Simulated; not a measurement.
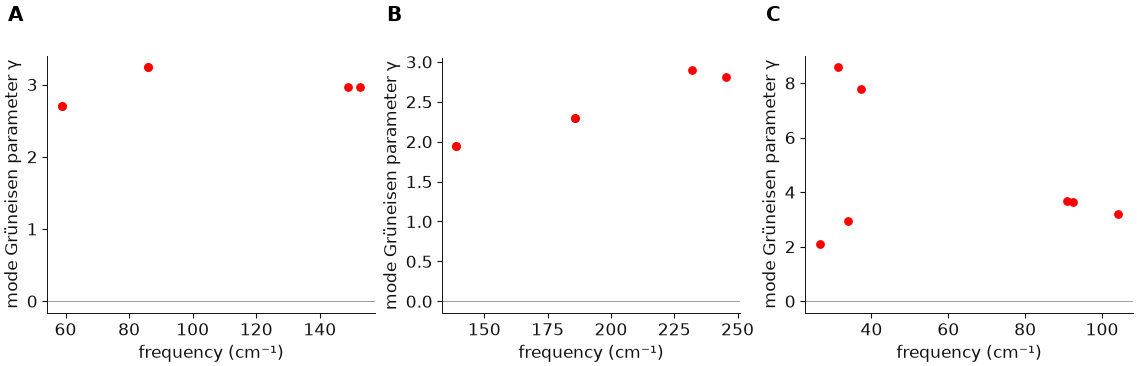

Each panel shows the mode Grüneisen parameters against frequency for one of these solids: Au, Fm-3m (No. 225), 17.0 Å³/atom; Rh, Fm-3m (No. 225), 13.5 Å³/atom; Sn, I4/mmm (No. 139), 26.5 Å³/atom.

Computed with an electronic-structure code: mode Grüneisen parameters, minus d ln(frequency) over d ln(volume), from cells at 0.98 and 1.02 times the rest volume with shape and atoms relaxed, modes matched by rank; plane waves with PAW datasets, Γ-centred k mesh. Level: PBEsol, no spin polarisation.

> Match the panels to the solids.

A is Au (modes from 59.0 to 152.7 cm⁻¹); B is Rh (modes from 138.8 to 245.6 cm⁻¹); C is Sn (modes from 26.7 to 104.2 cm⁻¹).

For Au, limits of the calculation: metal sensitive to the k mesh.

For Rh, limits of the calculation: metal sensitive to the k mesh.

For Sn, limits of the calculation: levels loosely converged; metal sensitive to the k mesh; vibrations at or below zero.

Cost: 18 timed runs behind this took 1.5 s to 4.3 min of wall time each (median 52 s), on one thread of various AMD EPYC and Intel Xeon processors. The hosts were shared, and the program was a development build.
